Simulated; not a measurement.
Single-point calculation, with input and output: BN

System: BN (P6₃/mmc, 4 atoms in the cell).
Method: DFT, PBE, plane waves, PAW, no spin polarisation.

The structure derives from an entry of the Crystallography Open Database.

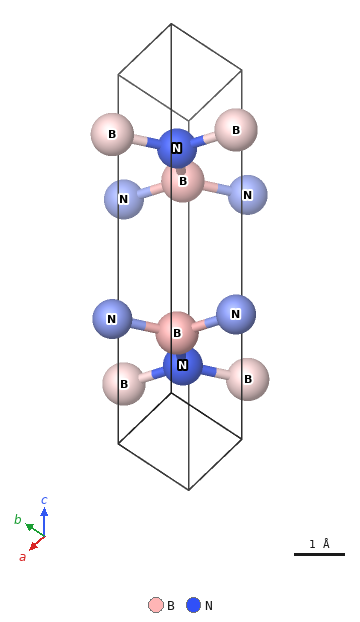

*The input geometry (ball-and-stick view of the cell of the calculation, seen at an oblique angle; neighbours outside the cell are drawn fainter). An atom can appear more than once, as a periodic image.*

Near neighbours in the periodic cell (some may lie outside the picture): B has 3 N at 1.45 Å; N has 3 B at 1.45 Å.

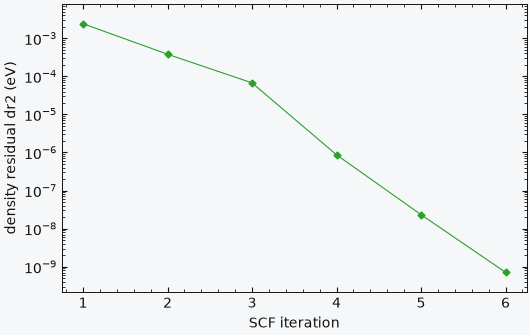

*Convergence of the self-consistent field: density residual dr2 against the SCF iteration.*

The residual falls at every step.

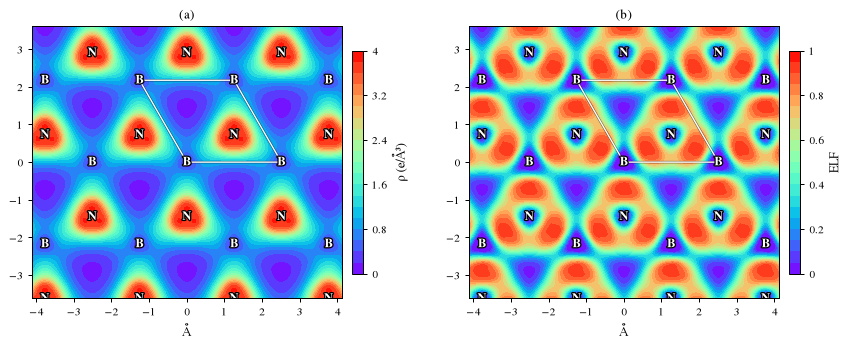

*(a) valence pseudo-density; (b) electron localisation function on the (001) plane of the conventional cell.*

The section cuts through B and N sites. B–N (1.45 Å): ρ at the midpoint is about 1.8 e/Å³; the ELF peaks at about 0.95 between the atoms, which marks a shared but strongly polarised pair. Away from the nuclei the density in this plane falls to 0.14 e/Å³ at its lowest. In a PAW calculation such maps are meaningful between the atoms, not at the nuclei.

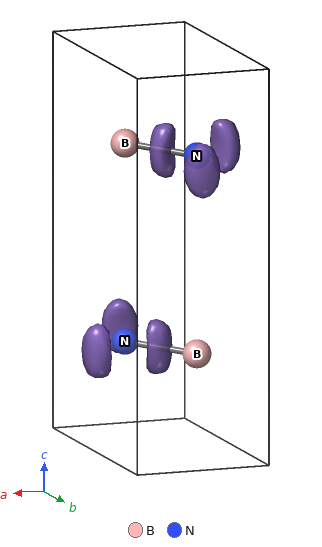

*Isosurface of the ELF at 0.85 (purple), seen at an oblique angle. Core shells and regions of very low density are left out. Sticks mark near contacts. The outline is the cell set on symmetry axes.*

These pictures come from the run below.

Input:
```yaml
crystal:
  lattice:
    - [2.512179177458, 2.886759202671e-11, 0.0]
    - [-1.256089588754, 2.175610986522, 0.0]
    - [0.0, 0.0, 8.3870107525]
  atoms:
    - { symbol: B, position: [0.3333333333333, 0.6666666666667, 0.25] }
    - { symbol: B, position: [0.6666666666667, 0.3333333333333, 0.75] }
    - { symbol: "N", position: [0.3333333333333, 0.6666666666667, 0.75] }
    - { symbol: "N", position: [0.6666666666667, 0.3333333333333, 0.25] }
basis:
  ecutwfc: 420
  ecutrho_ratio: 4
kpoints:
  mp_grid: { grid: [16, 16, 4] }
hamiltonian:
  xc: pbe
scf:
  occupations: { method: gaussian, width: 0.05 }
  lower_state_search: standard
output:
  forces: true
  stress: true
  write_density: true
  write_potential: true
  elf: true
  volumetric_format: npy
```

Run as:
```bash
dft run input.yaml --threads 4 --pin off --max-ram 7168MiB --backend cpu --events-out ev --progress --plain --runs-dir out
```

The program's output:
```
Engine: dft, aarch64-unknown-linux-gnu
Pseudopotentials: kind: paw
Pseudopotential: B, paw, valence charge 3, recommended cutoff 420 eV (normal), B.paw
Pseudopotential: N, paw, valence charge 5, recommended cutoff 420 eV (normal), N.paw
Functional definition: PBE
  parameter kappa = 0.804
  parameter beta = 0.06672455060314922
  exchange = pbe_x(kappa = kappa, mu = beta*pi^2/3)
  correlation = pbe_c(beta = beta)
Crystal: 4 atoms, lattice volume = 45.839 Å³
Basis set: ecut = 420 eV, 887 PW (Γ), exchange–correlation on 36×36×120 points (8 copies of the dense FFT grid, shifted against one another)
Bands: 12, of which v1, the nominal top of the filled ones, is band 8 counted from 1 (7 counted from 0)
Symmetry: 24 space group operations
Space group: P63/mmc (ITA 194), of the structure as read, at distance tolerance 3.6e-5 Å
k-points: 90 of 1024
Non-local potential: B, projectors of the file, l = 0: 2, l = 1: 2, l = 2: 1
Non-local potential: N, projectors of the file, l = 0: 2, l = 1: 2, l = 2: 1
PAW form: soft (Blöchl's): semilocal exchange-correlation on the pseudo side does not see the compensation charge
PAW one-centre angular grid: B, 110 points (default); XC on 64 Gauss nodes
PAW one-centre angular grid: N, 110 points (default); XC on 64 Gauss nodes
Initial density: superposition of atomic densities (neutral atoms: chi_scale 0, normalization atom), corrected by the library's trained network
Initial wavefunctions: pseudopotential atomic-orbital guess
Functional: x = pbe(κ = 0.804, μ = 0.2195149727645171), c = pbe(β = 0.06672455060314922)
SCF iter   1: F=—  HF=-1084.859345 eV  |F-HF|=—  |Δ(HF+E_count)|=         —  Δρ=3.90e-3  dr2=2.42e-3  ethr=1.77e-3  ⟨swp⟩=6.4  Hψ=6722  notcnv=0
preconditioner: auto → none  [insulator: Δε(μ)=4.383 eV  Ē_g=15.330 eV  σ=0.050 eV  W_gap=1.00  n_scr=6 (ndim 8)  ℏωp=21.9 eV  f_vac=0.237  D(μ)=0.00/eV (n_scr^D=0)  ε∞_Penn≈3.0]
SCF iter   2: F=—  HF=-1084.860593 eV  |F-HF|=—  |Δ(HF+E_count)|=   1.25e-3  Δρ=1.65e-3  dr2=3.82e-4  ethr=1.51e-5  ⟨swp⟩=2.5  Hψ=2737  notcnv=0
SCF iter   3: F=—  HF=-1084.860950 eV  |F-HF|=—  |Δ(HF+E_count)|=   3.57e-4  Δρ=7.95e-4  dr2=6.75e-5  ethr=2.39e-6  ⟨swp⟩=2.0  Hψ=1620  notcnv=0
SCF iter   4: F=—  HF=-1084.861110 eV  |F-HF|=—  |Δ(HF+E_count)|=   1.61e-4  Δρ=6.61e-5  dr2=8.69e-7  ethr=4.22e-7  ⟨swp⟩=2.3  Hψ=1781  notcnv=0
iter 5 did not close the SCF: its close was put off for the readings that it lacked (scf_convergence_deferred on its scf_iter line)
SCF iter   5: F=-1084.861113 eV  HF=-1084.861113 eV  |F-HF|=4.02e-8  |Δ(HF+E_count)|=   2.77e-6  Δρ=9.02e-6  dr2=2.33e-8  ethr=5.43e-9  ⟨swp⟩=2.1  Hψ=1793  notcnv=0
SCF iter   6: F=-1084.861113 eV  HF=-1084.861113 eV  |F-HF|=5.48e-10  |Δ(HF+E_count)|=   4.69e-8  Δρ=1.53e-6  dr2=7.11e-10  ethr=1.46e-10  ⟨swp⟩=5.7  Hψ=6359  notcnv=0
SCF 1 converged in 6 iterations: F = -1084.861113 eV  dr2 = 7.11e-10
  greatest PAW one-centre occupation: 0.796 electrons in one spin orbital (limit 2), on the N atom at site 3 (counted from 0), in its partial waves of l = 0
SCF converged after 6 iterations
Free energy (F): -1084.861113 eV
Harris-Foulkes:  -1084.861113 eV  (|F-HF|=5.48e-10)
Internal energy: -1084.861113 eV  (E = F + TS)
E sigma→0 (E₀):  -1084.861113 eV
Fermi energy:    4.691776 eV
--- Per-component energies (eV) ---
  E_band       = -73.550415
  E_kinetic    = 365.511488
  E_local      = -964.104202  (includes V_loc(G=0)·N_el)
  E_nonlocal   = 115.411589
  E_hartree    = 341.700075
  E_xc         = -184.007025
  E_vxc        = -228.223724  (∫ρ·V_xc dr)
  E_paw        = -413.512087  (= ΣΔE_a)
  E_vpaw       = -45.546407  (= ΣTr[D̂ρ^β])
  E_aug_tail   = 0.000196  (compensation charges beyond the density's cutoff)
  E_ewald      = -345.861148
  E_smearing   = -0.000000  (= −TS)
  E_closure    = -0.000000  (closes the sum)
  Σ components = -1084.861113   (vs F -1084.861113, Δ=0.00e0)
--- Forces (eV/Å), atoms counted from 1 ---
  atom   1  B     -0.00000000    -0.00000000     0.00000000
  atom   2  B      0.00000000     0.00000000     0.00000000
  atom   3  N     -0.00000000    -0.00000000     0.00000000
  atom   4  N      0.00000000     0.00000000     0.00000000
  max |Σ_I F_I| component: 9.25e-18 eV/Å
--- Stress (GPa, compression-positive) ---
       -0.007724      -0.000000       0.000000
        0.000000      -0.007724       0.000000
        0.000000       0.000000       0.032664
  P = ⅓ Tr σ = 0.0057 GPa (0.057 kbar)
--- Band table (eV; the first three rows and the last of 90) ---
  k-point 0: bands = ["-15.1141", "-15.0754", "-2.9674", "-2.3844", "1.1648", "1.1648", "1.1662", "1.1662", "6.9010", "10.2276", "12.5172", "14.0452"]
  k-point 1: bands = ["-15.1086", "-15.0811", "-2.8894", "-2.4783", "1.1647", "1.1647", "1.1657", "1.1657", "7.2423", "9.4138", "13.2047", "14.0471"]
  k-point 2: bands = ["-15.0949", "-15.0949", "-2.6914", "-2.6914", "1.1650", "1.1650", "1.1650", "1.1650", "8.1697", "8.1697", "14.0522", "14.0522"]
  k-point 89: bands = ["-11.5086", "-11.5086", "-5.4021", "-5.4021", "-4.4833", "-4.4833", "2.4426", "2.4426", "7.2256", "7.2256", "14.6804", "14.6804"]
```

File rho_z.tsv:
```
# z_ang	rho[e/angstrom^3]
# format = dft-planar-average/11
# lattice	2.512179177	0.000000000	0.000000000
# lattice	-1.256089589	2.175610987	0.000000000
# lattice	0.000000000	0.000000000	8.387010753
# sites	4
# site	5	-0.000000000	1.450407324	2.096752688
# site	5	1.256089589	0.725203662	6.290258064
# site	7	-0.000000000	1.450407324	6.290258064
# site	7	1.256089589	0.725203662	2.096752688
0.000000	6.735744e-3
0.139784	7.499970e-3
0.279567	9.989473e-3
0.419351	1.486097e-2
0.559134	2.312175e-2
0.698918	3.664953e-2
0.838701	5.866029e-2
0.978485	9.420063e-2
1.118268	1.503411e-1
1.258052	2.375130e-1
1.397835	3.692531e-1
1.537619	5.579805e-1
1.677402	7.975159e-1
1.817186	1.036878e0
1.956969	1.205585e0
2.096753	1.264505e0
2.236536	1.205585e0
2.376320	1.036878e0
2.516103	7.975159e-1
2.655887	5.579805e-1
2.795670	3.692531e-1
2.935454	2.375130e-1
3.075237	1.503411e-1
3.215021	9.420063e-2
3.354804	5.866029e-2
3.494588	3.664953e-2
3.634371	2.312175e-2
3.774155	1.486097e-2
3.913938	9.989473e-3
4.053722	7.499970e-3
4.193505	6.735744e-3
4.333289	7.499970e-3
4.473072	9.989473e-3
4.612856	1.486097e-2
4.752639	2.312175e-2
4.892423	3.664953e-2
5.032206	5.866029e-2
5.171990	9.420063e-2
5.311773	1.503411e-1
5.451557	2.375130e-1
5.591341	3.692531e-1
5.731124	5.579805e-1
5.870908	7.975159e-1
6.010691	1.036878e0
6.150475	1.205585e0
6.290258	1.264505e0
6.430042	1.205585e0
6.569825	1.036878e0
6.709609	7.975159e-1
6.849392	5.579805e-1
6.989176	3.692531e-1
7.128959	2.375130e-1
7.268743	1.503411e-1
7.408526	9.420063e-2
7.548310	5.866029e-2
7.688093	3.664953e-2
7.827877	2.312175e-2
7.967660	1.486097e-2
8.107444	9.989473e-3
8.247227	7.499970e-3
```

Summary:

```json
{"quantity": "outcome", "value": "converged"}
{"quantity": "space group (tolerance 0.01 Å)", "value": "P6₃/mmc (194)"}
{"quantity": "electrons treated", "value": "16"}
{"quantity": "free energy", "value": "−1084.8611 eV"}
{"quantity": "Fermi energy", "value": "4.692 eV"}
{"quantity": "gap on the k-point mesh", "value": "4.42 eV"}
{"quantity": "pressure", "value": "0.01 GPa"}
{"quantity": "largest force (length of the vector)", "value": "under 0.001 eV/Å"}
{"quantity": "hardware", "value": "4 threads of Arm Neoverse V2, 24 GiB of memory available, shared host"}
{"quantity": "wall time", "value": "0.84 s (CPU time 2.9 s)"}
{"quantity": "peak memory", "value": "0.34 GiB"}
```

Remarks:

Settings noted for this run: scf.lower_state_search = "standard".
